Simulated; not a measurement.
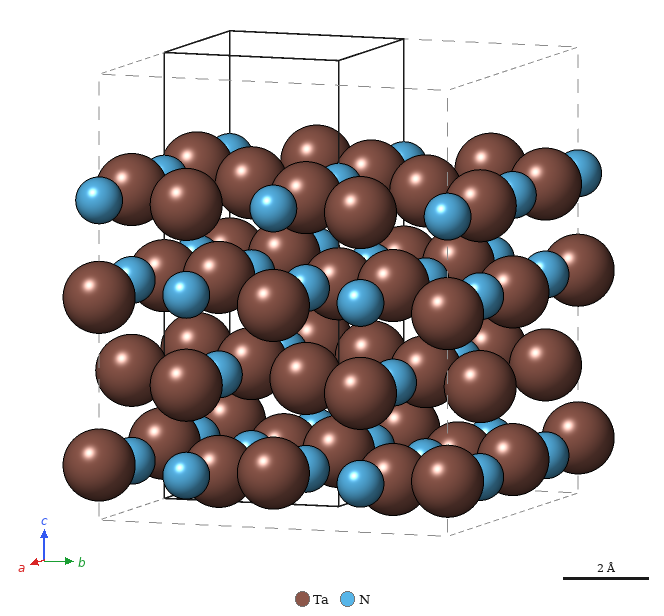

The image is a spheres-only drawing of a crystal, viewed slightly off an axis. One conventional unit cell is drawn solid; the view covers 2×2×1 cells.

Ta₄N₃, space group P4mm (No. 99), a = 4.38 Å, b = 4.38 Å, c = 10.58 Å, α = 90.00°, β = 90.00°, γ = 90.00°.

The calculation used DFT r2SCAN, scalar-relativistic, plane waves, PAW, with a 500 eV plane-wave basis, k-points about 0.16 Å⁻¹ apart, Gaussian smearing of 0.15 eV, no spin polarisation.

**What does the calculation say: metal or gapped?**

No gap: in this calculation bands cross the Fermi level.

**How far is the cell from zero pressure?**

The computed pressure is -10.7 GPa (stretched: it would shrink). The stress isn't hydrostatic: its largest component is 12.3 GPa in size.

The initial geometry was a structure listed in the Materials Project. The crystal was then opened or pressed together across a cut. It went into a calculation with the program.

At this level of theory the run's own cell isn't at rest (stretched, at -11 GPa and forces up to 1.8 eV/Å), so its distances can differ from those at equilibrium, the more so the softer the solid.

The r2SCAN single point behind this (14 atoms in its input) needed 38 s (wall time) on 2 threads of virtual AMD Turin (Zen 5), with a peak memory of 1.2 GiB. Command: `dft run input.yaml --threads 2 --pin off --max-ram 5120MiB --backend cpu --events-out ev --progress --plain --runs-dir out`. The host was shared, and the program was a development build.
